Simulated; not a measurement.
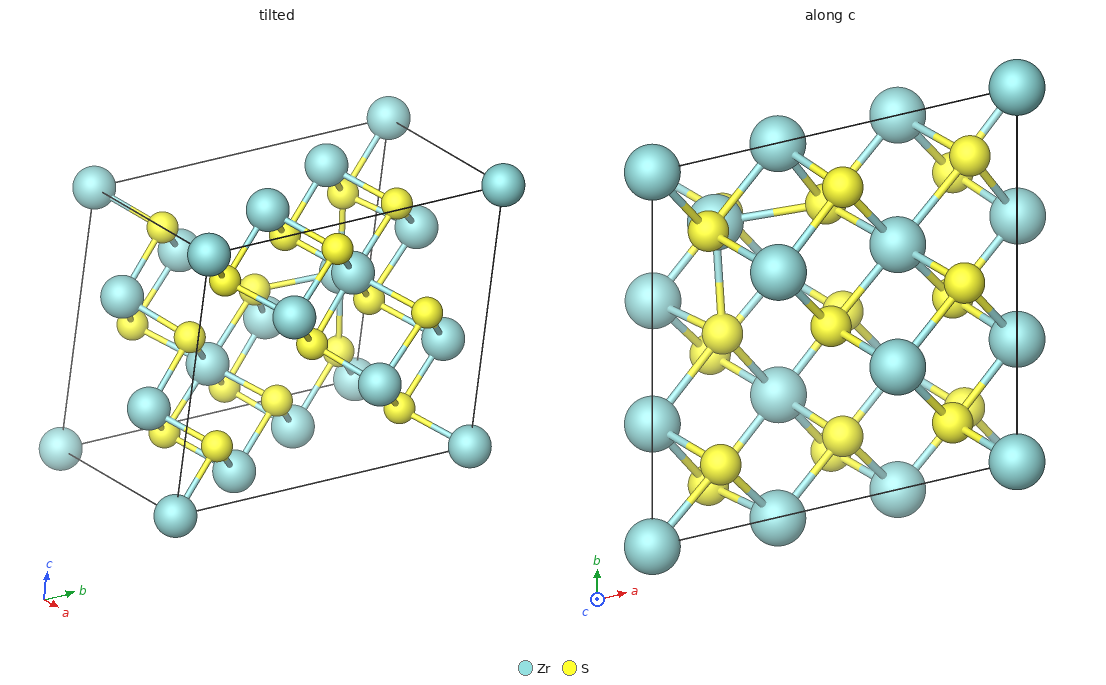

View slightly off an axis and along the c axis, drawn as a ball-and-stick model. The simulation cell is drawn as a box. Cell: a = 9.296 Å, b = 9.296 Å, c = 9.296 Å, α = 72.98°, β = 72.98°, γ = 72.98°.

Composition: Zr₅S₉. Content of the cell: 10 Zr, 18 S (Z = 2). About every Zr there are six S in a distorted octahedral arrangement at about 2.5 to 2.7 Å. Some metal-metal contacts may not be counted. The bonds build a three-dimensional framework.

Source of the structure: a structure listed in the Materials Project, repeated into a supercell with a point defect put in. The atoms were relaxed in a fixed cell with DFT PBE, scalar-relativistic, plane waves, PAW.

Timing: the PBE relaxation behind this (28 atoms in its input) took 2 min (wall time) on 4 threads of Intel Xeon Platinum 8581C (Emerald Rapids), with a peak memory of 2.4 GiB. The host was shared, and the program was a development build.
